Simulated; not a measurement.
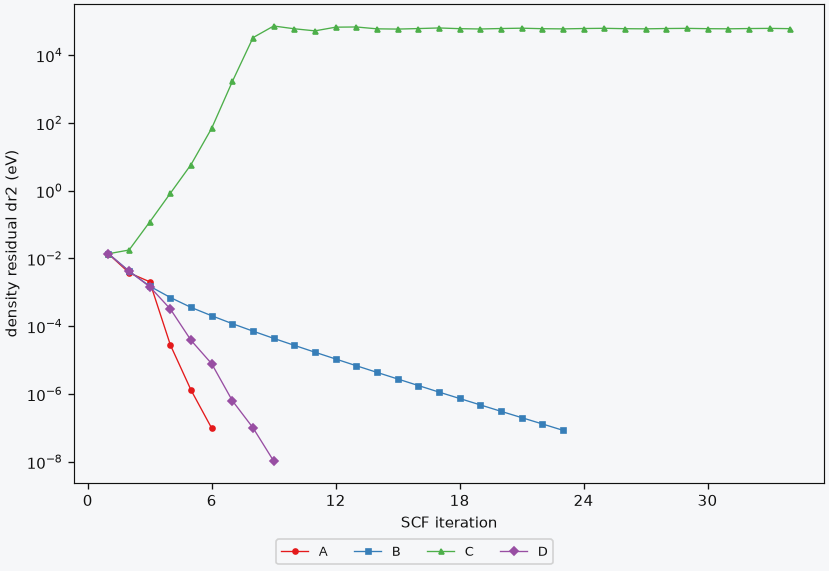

The same cell was run with different SCF settings; each curve is one run.
NaCd4As3 (R-3m, 8 atoms in the cell); DFT, PBE, PAW, plane waves, scalar-relativistic; cutoff 420 eV, 5×5×5 k-mesh, Fermi–Dirac smearing of 0.03 eV.
All start from atomic densities corrected by a trained network.

A: default SCF settings
B: linear mixing, beta 0.2, no preconditioner
C: linear mixing, beta 0.5, no preconditioner
D: Anderson, beta 0.2, history 12, no preconditioner

Question: Which runs converged, and in how many iterations?

Answer: Run A converged in 6 iterations. Run D converged in 9 iterations. Run B converged in 23 iterations. Run C was cut off by the time limit at iteration 34 (the residual grew by about 7 orders of magnitude and ended in a two-step oscillation of the energy, not drawn).

Question: Which is quickest by iteration count?

Answer: Run A (default SCF settings), with 6 against 9 for the next.

The converged runs agree in energy within 1 meV per atom.

Timing: 4 timed runs behind this (inputs of 8 atoms; 1 unconverged or failed) lasted 6.4 s to 4.7 min of wall time each, on 2 threads of Arm Neoverse V2. The hosts were shared, and the program was a development build.
